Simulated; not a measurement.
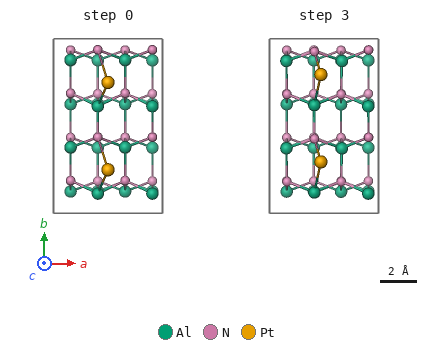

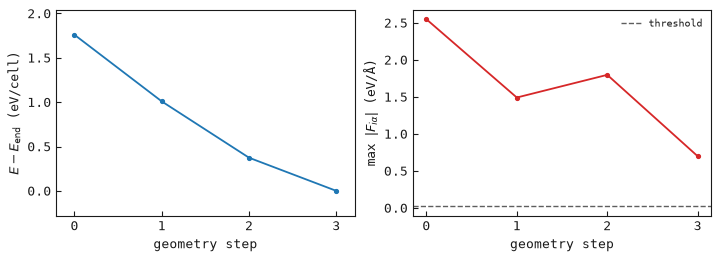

First and last geometry of a constrained relaxation of a slab of composition Al₁₂PtN₁₂ (cut from the P6_3mc phase), with the history of the run. Style: ball-and-stick. Shown: the 1 × 2 repeat of the cell, outlined in the plane, without the vacuum (origin shifted), along the c axis.

Case: Pt put near a hollow N-Al-N site. The slab is the (1 0 0) face of AlN with Pt on it. 12 atoms are held fixed.

Level of theory: DFT PBE+D3(BJ), scalar-relativistic, plane waves, PAW. Set-up: plane-wave cutoff 420 eV; k-point mesh 5 × 6 × 1; occupations gaussian; smearing width 0.05 eV; collinear spin; dipole correction; atoms relaxed in a fixed cell; force threshold 0.02 eV/Å; at most 70 steps.

### Read the history and describe the run.

The run was cut off at its time limit before the relaxation converged, so the last structure is only a point on the way. The Pt atom moves most: 0.57 Å at 57° to the normal (−c side). Largest moves by element: Pt 0.57 Å, Al 0.26 Å, N 0.16 Å. The lattice vectors keep their values. Among the contacts that change: N–Pt 2.724 → 2.011 Å, Al–Pt 2.578 → 2.368 Å, Al–N 1.770 → 1.923 Å, Al–N 1.949 → 1.875 Å. Among the angles between lasting bonds that change: N–Al–Pt 115.1° → 135.1°, Al–N–Al 101.3° → 112.0°, Al–N–Al 101.3° → 110.8°. After 3 geometry steps the energy has fallen by 1.759 eV per cell of the calculation. The largest force component left free by the constraints goes from 2.5 to 0.7 eV/Å. The program noted that the starting moments weren't kept.

Limits of the set-up: the periodic images lie only 5.0 Å apart, so the values are limited by the cell's size.

Cost: the PBE+D3(BJ) relaxation behind this (25 atoms in its input) was stopped at its time limit after 17 min of wall time on 4 threads of Arm Neoverse V1, with a peak memory of 2.7 GiB. The command was `dft run input.yaml --threads 4 --pin off --max-ram 10240MiB --backend cpu --events-out ev --progress --plain --runs-dir out`. The host was shared, and the program was a development build.
